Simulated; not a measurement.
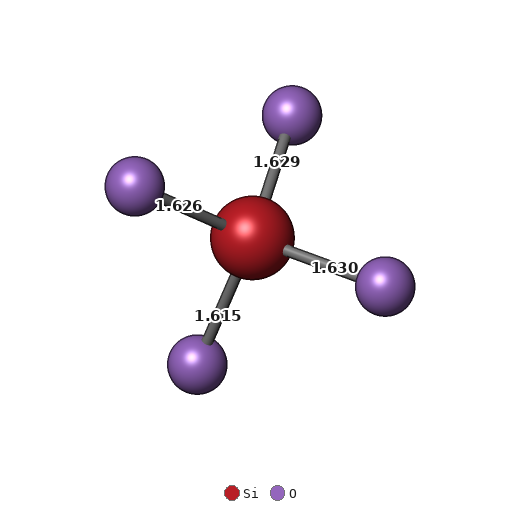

The surroundings of site Si1 (at 0.092, 0.650, 0.500) in SiO2 (Ima2, No. 46), with bond lengths in Å.

Source of the atomic positions: the geometry relaxed with DFT, PBE, plane waves, PAW.

```xyz
24
Lattice="9.9173 0.0000 0.0000 0.0000 8.6301 0.0000 0.0000 0.0000 5.1625" Properties=species:S:1:pos:R:3 pbc="T T T"
Si    0.9142    5.6113    2.5794
Si    9.0031    3.0188    2.5794
Si    9.0031    1.2962    5.1607
Si    0.9142    7.3339    5.1607
O     0.5797    6.7729    1.4876
O     9.3376    1.8572    1.4876
O     9.3376    2.4579    4.0689
O     0.5797    6.1722    4.0689
O     2.4793    5.1714    2.4669
O     7.4380    3.4587    2.4669
O     0.0000    4.3151    2.2772
O     0.0000    0.0000    4.8585
Si    5.8728    1.2962    5.1607
Si    4.0445    7.3339    5.1607
Si    4.0445    5.6113    2.5794
Si    5.8728    3.0188    2.5794
O     5.5383    2.4579    4.0689
O     4.3790    6.1722    4.0689
O     4.3790    6.7729    1.4876
O     5.5383    1.8572    1.4876
O     7.4380    0.8563    5.0481
O     2.4793    7.7738    5.0481
O     4.9586    0.0000    4.8585
O     4.9586    4.3151    2.2772
```

Bond valence s = exp((R0 − d)/b), R0 fitted to published crystal structures with b = 0.37 Å; R0 in Å: Si4+–O 1.620.

Question: Calculate the bond-valence sum of Si1 from the bonds drawn.

Answer: 1 × 1.014 + 1 × 0.984 + 1 × 0.976 + 1 × 0.973 = 3.95 v.u., against a formal valence of 4: a close match.

Question: And over the whole structure?

Answer:
| site | x, y, z | formal valence | bond-valence sum | difference |
| --- | --- | --- | --- | --- |
| Si1 | 0.092, 0.650, 0.500 | +4 | 3.97 | -0.03 |
| O1 | 0.058, 0.785, 0.288 | −2 | 1.97 | -0.03 |
| O2 | 0.250, 0.599, 0.478 | −2 | 1.97 | -0.03 |
| O3 | 0.000, 0.500, 0.441 | −2 | 2.04 | 0.04 |

These sums include all anions within 5 Å. The global instability index (root mean square of the differences over all atoms) is 0.03 v.u.: little strain. Cells relaxed with PBE tend to have slightly long bonds, which lowers the sums.

The PBE relaxation behind this (12 atoms in its input) took 2.6 min of wall time on one NVIDIA H100 GPU, with 2 threads of AMD EPYC 7R13 (Zen 3). The host was shared with other jobs. The program was a development build.
